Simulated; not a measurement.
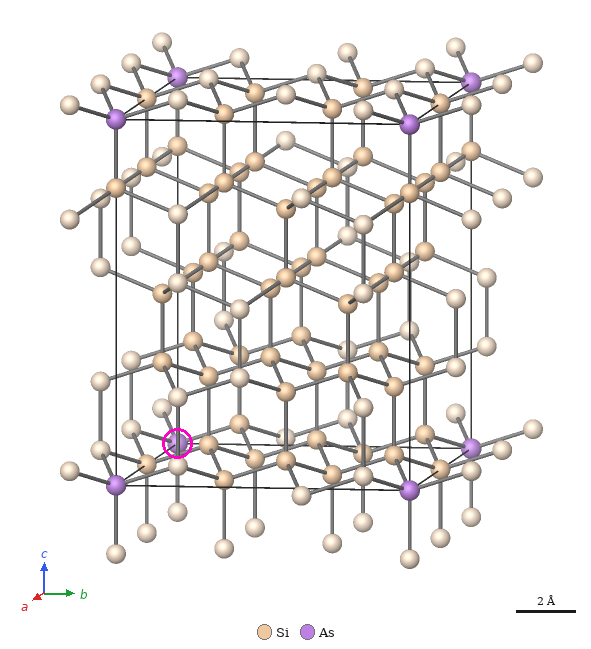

A ball-and-stick rendering, viewed slightly off an axis. The lines enclose the cell (the run's own, in a reduced setting); boundary atoms appear with their images. Bonds that leave the box are completed with the atoms at their other ends, in fainter colours.

Cell dimensions are a = 7.590 Å, b = 10.040 Å, c = 12.710 Å, α = 90.00°, β = 90.00°, γ = 100.89°.

Bond cut-offs: As–Si up to 2.67 Å, Si–Si up to 2.58 Å (cut-off distances).

The composition is Si₄₇As.

**Describe the connectivity.**

The bonds build a three-dimensional framework.

**Look at the ringed atom: what is it and what does it bond to?**

It is the only arsenic atom in the cell, bonded to four Si in a tetrahedral arrangement at about 2.3 to 2.4 Å.

The starting point was a structure as deposited in the Crystallography Open Database, repeated into a supercell with a point defect put in. Earlier steps of the study may have refined or changed the cell and positions. A calculation with the program used it as input.

At this level of theory the cell isn't at rest (force components up to 0.9 eV/Å), so its distances can differ from those at equilibrium, the more so the softer the solid.

Run time: the run behind this (48 atoms in its input) took 3.8 min of wall time on one thread (processor not recorded). Command: `dft run input.yaml --threads 1 --pin off --max-ram 3072MiB --backend cpu --events-out ev --progress --plain --runs-dir out`. The program was a development build.
